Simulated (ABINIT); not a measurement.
**Run report: SrNbO3, optical-spectrum calculation (part 2 of 2)**

SrNbO3 (5 atoms in the cell); Kohn-Sham DFT of a periodic cell, PBEsol, PseudoDojo NC SR PBEsol v0.4.1 standard, no spin polarisation (ABINIT 10.8.3); cutoff 1006.82 eV, 8×8×8 k-mesh, fermi-dirac of 0.05 eV. The structure derives from a Materials Project entry.

Geometry of the input (Å; fractional positions):
```
4.0697  0.0000  0.0000
0.0000  4.0697  0.0000
0.0000  0.0000  4.0697
Nb 0.0000  0.0000  0.0000
Sr 0.5000  0.5000  0.5000
O  0.5000  0.0000  0.0000
O  0.0000  0.0000  0.5000
O  0.0000  0.5000  0.0000
```

**Output, continued**
```
 ------------------------------------------------
 Atom  Sphere_radius  Integrated_density
    1        2.00000          9.31899393
    2        2.00000          6.73638006
    3        2.00000          6.23794051
    4        2.00000          6.23794051
    5        2.00000          6.23794051
================================================================================

 ----iterations are completed or convergence reached----

 Mean square residual over all n,k,spin=   17.931E-07; max=  17.154E-05
 reduced coordinates (array xred) for    5 atoms
       0.000000000000      0.000000000000      0.000000000000
       0.500000000000      0.500000000000      0.500000000000
       0.500000000000      0.000000000000      0.000000000000
       0.000000000000      0.000000000000      0.500000000000
       0.000000000000      0.500000000000      0.000000000000
 rms dE/dt=  0.0000E+00; max dE/dt=  0.0000E+00; dE/dt below (all hartree)
    1       0.000000000000      0.000000000000      0.000000000000
    2       0.000000000000      0.000000000000      0.000000000000
    3       0.000000000000      0.000000000000      0.000000000000
    4       0.000000000000      0.000000000000      0.000000000000
    5       0.000000000000      0.000000000000      0.000000000000

 cartesian coordinates (angstrom) at end:
    1      0.00000000000000     0.00000000000000     0.00000000000000
    2      2.03484487835000     2.03484487835000     2.03484487835000
    3      2.03484487835000     0.00000000000000     0.00000000000000
    4      0.00000000000000     0.00000000000000     2.03484487835000
    5      0.00000000000000     2.03484487835000     0.00000000000000

 cartesian forces (hartree/bohr) at end:
    1     -0.00000000000000    -0.00000000000000    -0.00000000000000
    2     -0.00000000000000    -0.00000000000000    -0.00000000000000
    3     -0.00000000000000    -0.00000000000000    -0.00000000000000
    4     -0.00000000000000    -0.00000000000000    -0.00000000000000
    5     -0.00000000000000    -0.00000000000000    -0.00000000000000
 frms,max,avg= 0.0000000E+00 0.0000000E+00   0.000E+00  0.000E+00  0.000E+00 h/b

 cartesian forces (eV/Angstrom) at end:
    1     -0.00000000000000    -0.00000000000000    -0.00000000000000
    2     -0.00000000000000    -0.00000000000000    -0.00000000000000
    3     -0.00000000000000    -0.00000000000000    -0.00000000000000
    4     -0.00000000000000    -0.00000000000000    -0.00000000000000
    5     -0.00000000000000    -0.00000000000000    -0.00000000000000
 frms,max,avg= 0.0000000E+00 0.0000000E+00   0.000E+00  0.000E+00  0.000E+00 e/A
 length scales=  1.889726125908  1.889726125908  1.889726125908 bohr
              =  1.000000000000  1.000000000000  1.000000000000 angstroms
 Fermi (or HOMO) energy (hartree) =   0.37448   Average Vxc (hartree)=  -0.42010
 Eigenvalues (hartree) for nkpt=  20  k points:
 kpt#   1, nband= 25, wtk=  0.01563, kpt=  0.0625  0.0625  0.0625 (reduced coord)
  -1.70248   -0.95846   -0.82842   -0.82842   -0.82840   -0.36828   -0.34800   -0.34800
  -0.29599   -0.29599   -0.29466    0.16378    0.16775    0.16775    0.20143    0.20143
   0.21035    0.22340    0.22678    0.22678    0.34115    0.34275    0.34275    0.44223
   0.44771
      occupation numbers for kpt#   1
   2.00000    2.00000    2.00000    2.00000    2.00000    2.00000    2.00000    2.00000
   2.00000    2.00000    2.00000    2.00000    2.00000    2.00000    2.00000    2.00000
   2.00000    2.00000    2.00000    2.00000    2.00000    2.00000    2.00000    0.00000
   0.00000
 prteigrs : prtvol=0 or 1, do not print more k-points.

--- !EnergyTerms
iteration_state     : {dtset: 1, }
comment             : Components of total free energy in Hartree
kinetic             :  6.01679602407243E+01
hartree             :  2.81247522299999E+01
xc                  : -3.37031257416916E+01
Ewald energy        : -1.07832511514118E+02
psp_core            :  4.22015866090700E+00
local_psp           : -1.02420184408654E+02
non_local_psp       :  5.24584866362132E+00
internal            : -1.46197101869211E+02
'-kT*entropy'       : -5.21763392894011E-04
total_energy        : -1.46197623632603E+02
total_energy_eV     : -3.97824000491133E+03
band_energy         : -1.07705751837856E+01
...

 Cartesian components of stress tensor (hartree/bohr^3)
  sigma(1 1)=  2.55372873E-04  sigma(3 2)=  0.00000000E+00
  sigma(2 2)=  2.55372873E-04  sigma(3 1)=  0.00000000E+00
  sigma(3 3)=  2.55372873E-04  sigma(2 1)=  0.00000000E+00

-Cartesian components of stress tensor (GPa)         [Pressure= -7.5133E+00 GPa]
- sigma(1 1)=  7.51332933E+00  sigma(3 2)=  0.00000000E+00
- sigma(2 2)=  7.51332933E+00  sigma(3 1)=  0.00000000E+00
- sigma(3 3)=  7.51332933E+00  sigma(2 1)=  0.00000000E+00

================================================================================
== DATASET  2 ==================================================================

--- !DatasetInfo
iteration_state: {dtset: 2, }
dimensions: {natom: 5, nkpt: 20, mband: 30, nsppol: 1, nspinor: 1, nspden: 1, mpw: 4906, }
cutoff_energies: {ecut:  37.0, pawecutdg:  -1.0, }
electrons: {nelect:   4.10000000E+01, charge:   0.00000000E+00, occopt:   3.00000000E+00, tsmear:   1.83747000E-03, }
meta: {optdriver: 0, ionmov: 0, optcell: 0, iscf: -3, paral_kgb: 0, }
...

 mkfilename : getden/=0, take file _DEN from output of DATASET   1.

 Real(R)+Recip(G) space primitive vectors, cartesian coordinates (Bohr,Bohr^-1):
 R(1)=  7.6905991  0.0000000  0.0000000  G(1)=  0.1300289  0.0000000  0.0000000
 R(2)=  0.0000000  7.6905991  0.0000000  G(2)=  0.0000000  0.1300289  0.0000000
 R(3)=  0.0000000  0.0000000  7.6905991  G(3)=  0.0000000  0.0000000  0.1300289
 Unit cell volume ucvol=  4.5486290E+02 bohr^3
 Angles (23,13,12)=  9.00000000E+01  9.00000000E+01  9.00000000E+01 degrees

 getcut: wavevector=  0.0000  0.0000  0.0000  ngfft=  45  45  45
         ecut(hartree)=     37.000   => boxcut(ratio)=   2.08942
--------------------------------------------------------------------------------

================================================================================

--- !BeginCycle
iteration_state: {dtset: 2, }
solver: {iscf: -3, nstep: 120, nline: 4, wfoptalg: 0, }
tolerances: {tolwfr: 1.00E-12, }
...

     iter   Etot(hartree)      deltaE(h)  residm     vres2
 Non-SCF case, kpt    1 (  0.06250  0.06250  0.06250), residuals and eigenvalues=
  3.57E-13  8.43E-13  2.15E-13  2.44E-13  2.11E-13  6.65E-13  8.37E-13  2.60E-13
  3.27E-13  1.60E-13  6.40E-13  2.30E-13  8.77E-13  4.07E-13  2.75E-13  1.80E-13
  7.73E-13  8.17E-13  6.35E-13  2.33E-13  9.12E-13  5.20E-13  6.65E-13  9.35E-13
  4.92E-13  6.93E-13  7.23E-12  4.43E-07  6.56E-06  5.25E-13
 -1.7025E+00 -9.5846E-01 -8.2842E-01 -8.2842E-01 -8.2840E-01 -3.6828E-01
 -3.4800E-01 -3.4800E-01 -2.9599E-01 -2.9599E-01 -2.9466E-01  1.6378E-01
  1.6775E-01  1.6775E-01  2.0143E-01  2.0143E-01  2.1035E-01  2.2340E-01
  2.2678E-01  2.2678E-01  3.4115E-01  3.4275E-01  3.4275E-01  4.4222E-01
  4.4771E-01  4.4771E-01  4.8952E-01  4.8952E-01  5.5587E-01  5.5915E-01
 prteigrs : prtvol=0 or 1, do not print more k-points.

--- !ResultsGS
iteration_state: {dtset: 2, }
comment   : Summary of ground state results
lattice_vectors:
- [  7.6905991,   0.0000000,   0.0000000, ]
- [  0.0000000,   7.6905991,   0.0000000, ]
- [  0.0000000,   0.0000000,   7.6905991, ]
lattice_lengths: [   7.69060,    7.69060,    7.69060, ]
lattice_angles: [ 90.000,  90.000,  90.000, ] # degrees, (23, 13, 12)
lattice_volume:   4.5486290E+02
convergence: {deltae:  0.000E+00, res2:  0.000E+00, residm:  9.996E-13, diffor:  0.000E+00, }
etotal    :  -1.46197624E+02
entropy   :   0.00000000E+00
fermie    :   3.74482738E-01
cartesian_stress_tensor: null
pressure_GPa: null
xred      :
- [  0.0000E+00,   0.0000E+00,   0.0000E+00, Nb]
- [  5.0000E-01,   5.0000E-01,   5.0000E-01, Sr]
- [  5.0000E-01,   0.0000E+00,   0.0000E+00,  O]
- [  0.0000E+00,   0.0000E+00,   5.0000E-01,  O]
- [  0.0000E+00,   5.0000E-01,   0.0000E+00,  O]
cartesian_forces: null
force_length_stats: {min: null, max: null, mean: null, }
...

 Integrated electronic density in atomic spheres:
 ------------------------------------------------
 Atom  Sphere_radius  Integrated_density
    1        2.00000          9.31899436
    2        2.00000          6.73638006
    3        2.00000          6.23794025
    4        2.00000          6.23794025
    5        2.00000          6.23794025
================================================================================

 ----iterations are completed or convergence reached----

 Mean square residual over all n,k,spin=   56.065E-14; max=  99.960E-14
 reduced coordinates (array xred) for    5 atoms
       0.000000000000      0.000000000000      0.000000000000
       0.500000000000      0.500000000000      0.500000000000
       0.500000000000      0.000000000000      0.000000000000
       0.000000000000      0.000000000000      0.500000000000
       0.000000000000      0.500000000000      0.000000000000

 cartesian coordinates (angstrom) at end:
    1      0.00000000000000     0.00000000000000     0.00000000000000
    2      2.03484487835000     2.03484487835000     2.03484487835000
    3      2.03484487835000     0.00000000000000     0.00000000000000
    4      0.00000000000000     0.00000000000000     2.03484487835000
    5      0.00000000000000     2.03484487835000     0.00000000000000
 length scales=  1.889726125908  1.889726125908  1.889726125908 bohr
              =  1.000000000000  1.000000000000  1.000000000000 angstroms
 Eigenvalues (hartree) for nkpt=  20  k points:
 kpt#   1, nband= 30, wtk=  0.01563, kpt=  0.0625  0.0625  0.0625 (reduced coord)
  -1.70248   -0.95846   -0.82842   -0.82842   -0.82840   -0.36828   -0.34800   -0.34800
  -0.29599   -0.29599   -0.29466    0.16378    0.16775    0.16775    0.20143    0.20143
   0.21035    0.22340    0.22678    0.22678    0.34115    0.34275    0.34275    0.44222
   0.44771    0.44771    0.48952    0.48952    0.55587    0.55915
      occupation numbers for kpt#   1
   2.00000    2.00000    2.00000    2.00000    2.00000    2.00000    2.00000    2.00000
   2.00000    2.00000    2.00000    2.00000    2.00000    2.00000    2.00000    2.00000
   2.00000    2.00000    2.00000    2.00000    2.00000    2.00000    2.00000    0.00000
   0.00000    0.00000    0.00000    0.00000    0.00000    0.00000
 prteigrs : prtvol=0 or 1, do not print more k-points.

--- !EnergyTerms
iteration_state     : {dtset: 2, }
comment             : Components of total free energy in Hartree
kinetic             :  6.01679578450387E+01
hartree             :  2.81247522299999E+01
xc                  : -3.37031257416916E+01
Ewald energy        : -1.07832511514118E+02
psp_core            :  4.22015866090700E+00
local_psp           : -1.02420184408654E+02
non_local_psp       :  5.24585008072752E+00
internal            : -1.46197102847790E+02
'-kT*entropy'       : -5.21763391399428E-04
total_energy        : -1.46197624611181E+02
...

--- !EnergyTermsDC
iteration_state     : {dtset: 2, }
comment             : '"Double-counting" decomposition of free energy'
band_energy         : -1.07705752032427E+01
Ewald energy        : -1.07832511514118E+02
psp_core            :  4.22015866090700E+00
xc_dc               : -3.18141738127587E+01
internal            : -1.46197101869212E+02
'-kT*entropy'       : -5.21763391399428E-04
total_energy_dc     : -1.46197623632604E+02
...

================================================================================
== DATASET  3 ==================================================================

--- !DatasetInfo
iteration_state: {dtset: 3, }
dimensions: {natom: 5, nkpt: 20, mband: 26, nsppol: 1, nspinor: 1, nspden: 1, mpw: 4906, }
cutoff_energies: {ecut:  37.0, pawecutdg:  -1.0, }
electrons: {nelect:   4.10000000E+01, charge:   0.00000000E+00, occopt:   3.00000000E+00, tsmear:   1.83747000E-03, }
meta: {optdriver: 8, wfk_task: 7, }
...

 mkfilename : getwfk/=0, take file _WFK from output of DATASET   2.

--------------------------------------------------------------------------------

 Computation of velocity matrix elements (DDK)

 Parameters extracted from the Abinit header:
    ecut:     37.0
    nkpt:    512
    mband:   30
    nsppol:  1
    nspinor: 1
    useylm:  0
    inclvkb: 2
    bmin: 1, bmax: 30
    Computing diagonal and off-diagonal matrix elements
    Between band index bmin: 1, bmax: 30

== END DATASET(S) ==============================================================
================================================================================

 -outvars: echo values of variables after computation  --------
            acell      1.8897261259E+00  1.8897261259E+00  1.8897261259E+00 Bohr
           etotal1    -1.4619762363E+02
           etotal2    -1.4619762363E+02
           etotal3     0.0000000000E+00
            fcart1    -0.0000000000E+00 -0.0000000000E+00 -0.0000000000E+00
                      -0.0000000000E+00 -0.0000000000E+00 -0.0000000000E+00
                      -0.0000000000E+00 -0.0000000000E+00 -0.0000000000E+00
                      -0.0000000000E+00 -0.0000000000E+00 -0.0000000000E+00
                      -0.0000000000E+00 -0.0000000000E+00 -0.0000000000E+00
            fcart3     0.0000000000E+00  0.0000000000E+00  0.0000000000E+00
                       0.0000000000E+00  0.0000000000E+00  0.0000000000E+00
                       0.0000000000E+00  0.0000000000E+00  0.0000000000E+00
                       0.0000000000E+00  0.0000000000E+00  0.0000000000E+00
                       0.0000000000E+00  0.0000000000E+00  0.0000000000E+00
            rprim      4.0696897567E+00  0.0000000000E+00  0.0000000000E+00
                       0.0000000000E+00  4.0696897567E+00  0.0000000000E+00
                       0.0000000000E+00  0.0000000000E+00  4.0696897567E+00
           strten1     2.5537287346E-04  2.5537287346E-04  2.5537287346E-04
                       0.0000000000E+00  0.0000000000E+00  0.0000000000E+00
           strten3     0.0000000000E+00  0.0000000000E+00  0.0000000000E+00
                       0.0000000000E+00  0.0000000000E+00  0.0000000000E+00
           xangst      0.0000000000E+00  0.0000000000E+00  0.0000000000E+00
                       2.0348448783E+00  2.0348448783E+00  2.0348448783E+00
                       2.0348448783E+00  0.0000000000E+00  0.0000000000E+00
                       0.0000000000E+00  0.0000000000E+00  2.0348448783E+00
                       0.0000000000E+00  2.0348448783E+00  0.0000000000E+00
             xred      0.0000000000E+00  0.0000000000E+00  0.0000000000E+00
                       5.0000000000E-01  5.0000000000E-01  5.0000000000E-01
                       5.0000000000E-01  0.0000000000E+00  0.0000000000E+00
                       0.0000000000E+00  0.0000000000E+00  5.0000000000E-01
                       0.0000000000E+00  5.0000000000E-01  0.0000000000E+00
 Calculation completed.
```

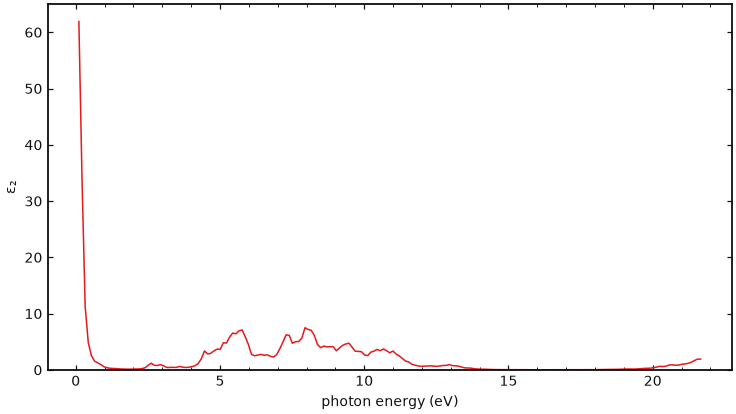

**Figure 1.** Imaginary part of the dielectric function (first component that the program prints). The highest peak, 61.9, lies at 0.11 eV.

**Key numbers**

- outcome: converged
- space group (tolerance 0.01 Å): Pm-3m (221)
- electrons treated: 41
- free energy: −3978.2400 eV
- Fermi energy: 10.190 eV
- pressure: −7.51 GPa
- largest force (length of the vector): under 0.001 eV/Å

Points of doubt noted for this run: no intraband term. The cell holds an odd number of electrons but the run has no spin polarisation. The cell is under a tension of 7.5 GPa at this level, so it is not at its volume of zero pressure.

Hardware used: one thread of Arm Neoverse V1. The host was shared with other jobs.
